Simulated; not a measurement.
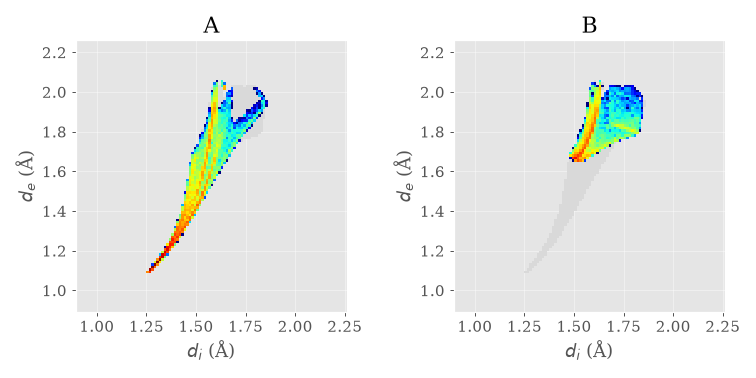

Fingerprint plots of the Hirshfeld surface computed for one Se2 unit (covalently bonded non-metal atoms) in NiSe$_{2}$ (Pa-3, No. 205), each panel colouring one kind of contact over the whole plot in grey. The kinds are Se···Ni, Se···Se, in shuffled order.

The surface is where the fragment's share of the procrystal density (the sum of the densities of spherically averaged neutral Hartree-Fock atoms) equals one half. d_i and d_e are the distances from the surface to the nearest nucleus inside and outside.

Origin of the cell: the end point of a relaxation in a fixed cell with the program, DFT PBE, scalar-relativistic, plane waves, PAW.

Space group Pa-3 (No. 205). a = 5.692 Å, b = 5.692 Å, c = 5.692 Å, α = 90.00°, β = 90.00°, γ = 90.00°
```tsv
atom	site	symmetry	x	y	z
Ni	4a	.-3.	0.0000	0.0000	0.0000
Se	8c	.3.	0.3710	0.3710	0.3710
```

Q: Which panel shows which contact, and what share of the surface does each take?

A: A: Se···Ni, 65 % of the area, smallest d_i + d_e about 2.4 Å. B: Se···Se, 35 % of the area, smallest d_i + d_e about 3.2 Å.

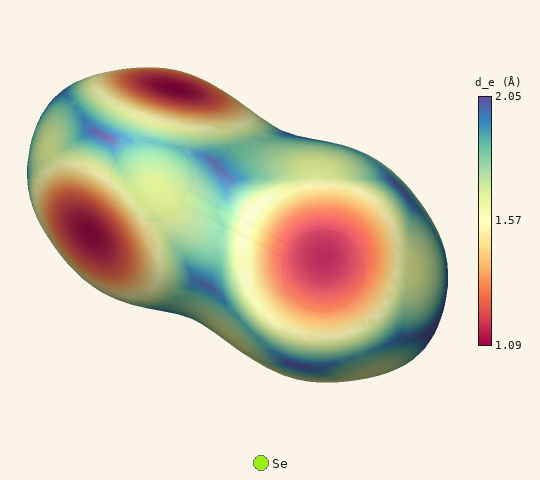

Hirshfeld surface computed for one Se2 unit (covalently bonded non-metal atoms) in NiSe2 in space group Pa-3, coloured by d_e.

Time and hardware: the PBE relaxation behind this (12 atoms in its input) took 53 s (wall time) on 2 threads of Arm Neoverse V1. The command was `dft run input.yaml --threads 2 --pin off --max-ram 5120MiB --backend cpu --events-out ev --progress --plain --runs-dir out`. The host was shared with other jobs. The program was a development build.
